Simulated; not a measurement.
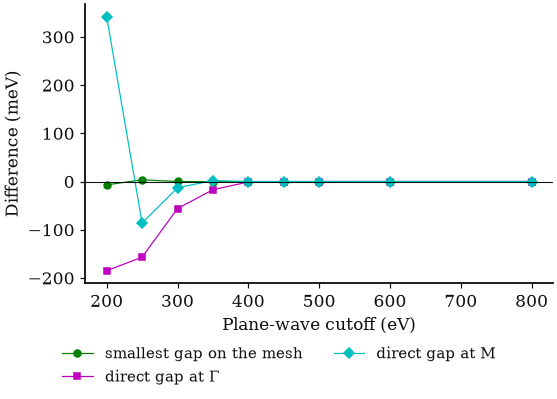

Gaps of TaN, space group P1, 2 atoms in the cell, atoms moved at random, drawn with an rms of 0.05 Å (a = 2.94 Å, b = 2.94 Å, c = 2.88 Å, α = 90.00°, β = 90.00°, γ = 120.00°) as the plane-wave cutoff is raised, all else fixed. The plot shows differences from the last run. In reduced coordinates of the cell that was run, M is (0.5, 0, 0). The cell is at 14 GPa in PBE+U. Method: PBE, Ta d U = 7 eV, built-in PAW, no spin polarisation, no spin-orbit coupling, 8×8×7 k mesh, Fermi-Dirac smearing of 0.1 eV.

### How well are these gaps converged with the plane-wave cutoff?

The smallest gap on the mesh stays within 10 meV of the last run throughout. The direct gap at Γ starts −185 meV from the last run and stays within 10 meV of it from 400 eV on. The direct gap at M starts +342 meV from the last run and stays within 10 meV of it from 350 eV on.

```csv
plane-wave cutoff,smallest gap on the mesh (eV),direct gap at Γ (eV),direct gap at M (eV)
200 eV,0.259,4.453,7.143
250 eV,0.269,4.481,6.715
300 eV,0.266,4.582,6.788
350 eV,0.265,4.621,6.803
400 eV,0.265,4.637,6.801
450 eV,0.265,4.637,6.801
500 eV,0.265,4.638,6.801
600 eV,0.266,4.638,6.801
800 eV,0.266,4.638,6.801
```

Spin-orbit coupling is left out, which matters for Ta.

Time and hardware: 9 timed runs behind this needed 12 to 29 s of wall time each (median 19 s), on 2 threads of Intel Xeon at 2.5 GHz (Skylake/Cascade Lake). Launch command: `dft run input.yaml --threads 2 --pin off --max-ram 5632MiB --backend cpu --events-out ev --progress --plain --runs-dir out`. The hosts were shared, so the times are rough. The program was a development build.
